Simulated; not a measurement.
**FeB: density, localisation and related maps**

Input

```
crystal:
  lattice:
    - [1.45245122, -3.79189529, 0.0]
    - [1.45245122, 3.79189529, 0.0]
    - [0.0, 0.0, 2.92077102]
  atoms:
    - { symbol: Fe, position: [0.85423014, 0.14576986, 0.75], spin: 4.0 }
    - { symbol: Fe, position: [0.14576986, 0.85423014, 0.25], spin: 4.0 }
    - { symbol: B, position: [0.56660974, 0.43339026, 0.75] }
    - { symbol: B, position: [0.43339026, 0.56660974, 0.25] }
basis:
  ecutwfc: 420
kpoints:
  mp_grid: { grid: [16, 16, 14] }
hamiltonian:
  xc: pbe
scf:
  occupations: { method: gaussian, width: 0.1 }
  lower_state_search: "off"
output:
  forces: true
  stress: true
  eigenvalues: true
  populations: true
  write_density: true
  write_potential: true
  elf: true
  volumetric_format: npy
magnetization:
  spin_polarized: true
```

Command:

```sh
dft run input.yaml --threads 1 --pin off --max-ram 2560MiB --backend cpu --events-out ev --progress --plain --runs-dir out
```

Below, planes, directions and counts refer to the conventional cell (a = 2.90 Å, b = 7.58 Å, c = 2.92 Å, α = 90.00°, β = 90.00°, γ = 90.00°).

Space group Cmcm; a structure from a database of computed crystals, not necessarily the ambient phase; not relaxed (largest force 0.3 eV/Å); spin-polarised.

These are results of DFT PBE, scalar-relativistic, plane waves, PAW, not measurements.

Core electrons are frozen (PAW), and the valence fields are smoothed inside the atomic spheres.

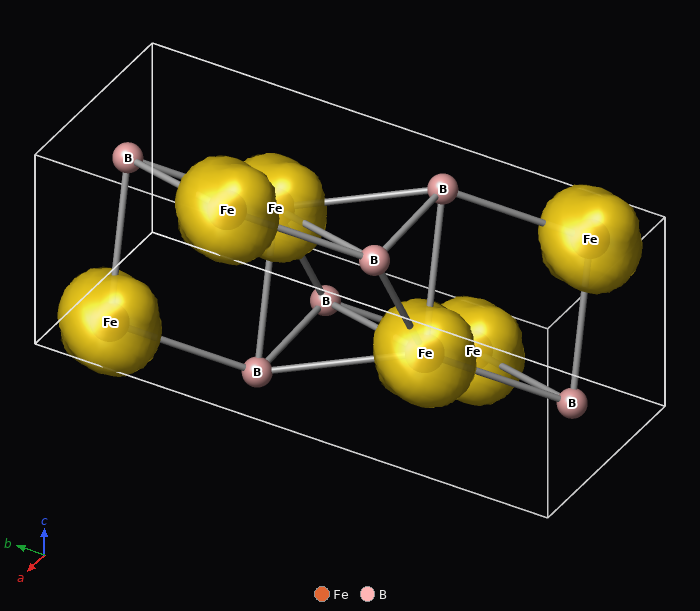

Figure 1. Isosurface of the spin density at +0.3 e/Å³ (yellow), seen at an oblique angle. Sticks mark near contacts.

Where is the spin, and how is it ordered?

The spin density sits on Fe: +1.5 μB (×4) in one cell of 8 atoms: parallel moments (a ferromagnetic arrangement) in this solution. The cell of the calculation (4 atoms) carries 3.0 μB of net spin moment.

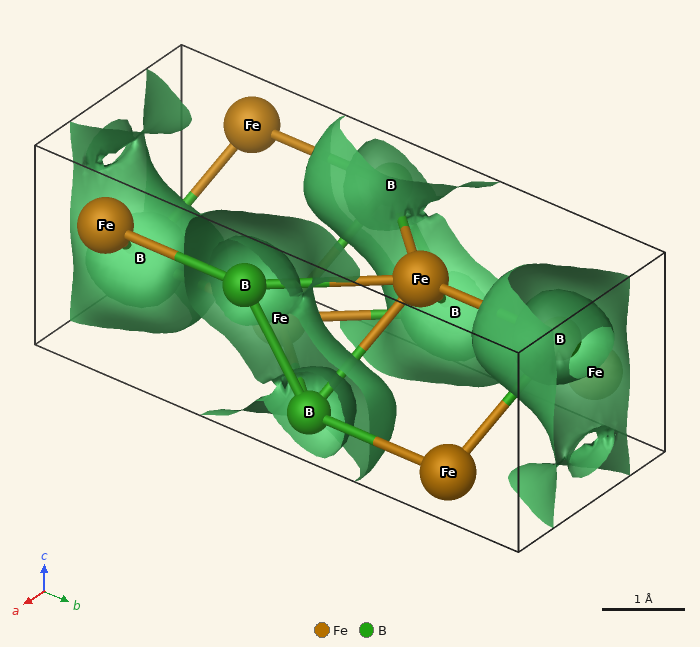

Figure 2. Isosurface of the electron localisation function at 0.55 (green), seen at an oblique angle. Only the valence region is drawn (cores and ρ < 0.01 e/Å³ removed). Sticks mark near contacts.

Identify the bonds, lone pairs and shells in this picture.

The ELF exceeds this value in channels that run through the cell in one direction, counted in one cell of 8 atoms. Any copies at cell faces, edges or corners count once. Along the contacts the grid gives the following. B–B (1.78 Å): the ELF peaks at about 0.80 between the atoms. Fe–B (2.15 Å): the ELF peaks at about 0.65 in the valence shell of B, 0.8 Å from its nucleus, and is about 0.30 at the midpoint.

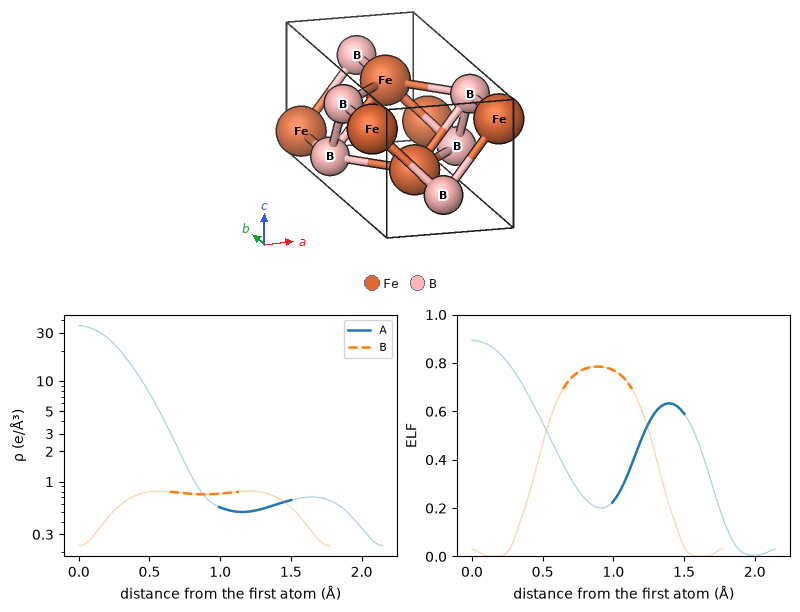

Figure 3. Valence electron density and electron localisation function along straight lines between neighbouring atoms. Thin, pale parts lie inside the atomic spheres. The structure is drawn too.

Which curve belongs to which contact (B–B and Fe–B)? The first atom named is at distance zero.

Curve A: Fe–B (2.15 Å): the density is about 0.52 e/Å³ at the midpoint; the ELF peaks at about 0.65 in the valence shell of B, 0.8 Å from its nucleus, and is about 0.30 at the midpoint. Curve B: B–B (1.78 Å): ρ is about 0.75 e/Å³ halfway; the ELF peaks at about 0.80 between the atoms.

Does the calculation make it a metal, or give it a gap?

It is metallic or semimetallic at this level of theory: no gap opens.

The PBE single point behind this (4 atoms in its input) took 93 s on one thread of Arm Neoverse V1, with a peak memory of 0.9 GiB. The host was shared with other jobs. The program was a development build.
